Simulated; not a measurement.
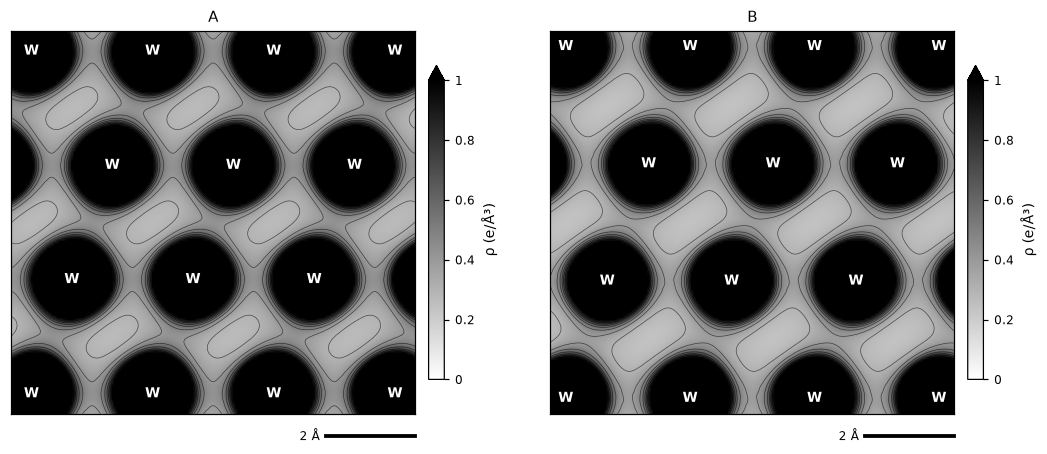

W. The valence pseudo-density of two cells that differ in size, on the (11̄0) plane of each (indices in the axes of the calculation cell), at one length scale and on one colour scale; one has 15.5 and the other 16.8 Å³ an atom.

Method: Kohn-Sham DFT of a periodic cell, SVWN5, built-in PAW.

The larger cell:

```
W
1.0
    -1.61338    1.61338    1.61338
     1.61338   -1.61338    1.61338
     1.61338    1.61338   -1.61338
W
1
Direct
  0.00000 0.00000 0.00000
```

The smaller cell: a = 2.722 Å, b = 2.722 Å, c = 2.722 Å, α = 109.47°, β = 109.47°, γ = 109.47°.

Q: Which is the denser cell? Describe the effect of the change.

A: Panel A is the smaller cell, by 8 % in volume. From the larger cell to the smaller, the shortest W–W contact goes from 2.79 to 2.72 Å, and the density at its midpoint from 0.38 to 0.43 e/Å³; the pressure goes from −24 to −3.0 GPa.

Of two timed runs behind this (SVWN5 single point), the shorter took 0.77 s of wall time and the longer 0.78 s, on 2 threads of Arm Neoverse V1. The hosts were shared, so the times are rough. The program was a development build.
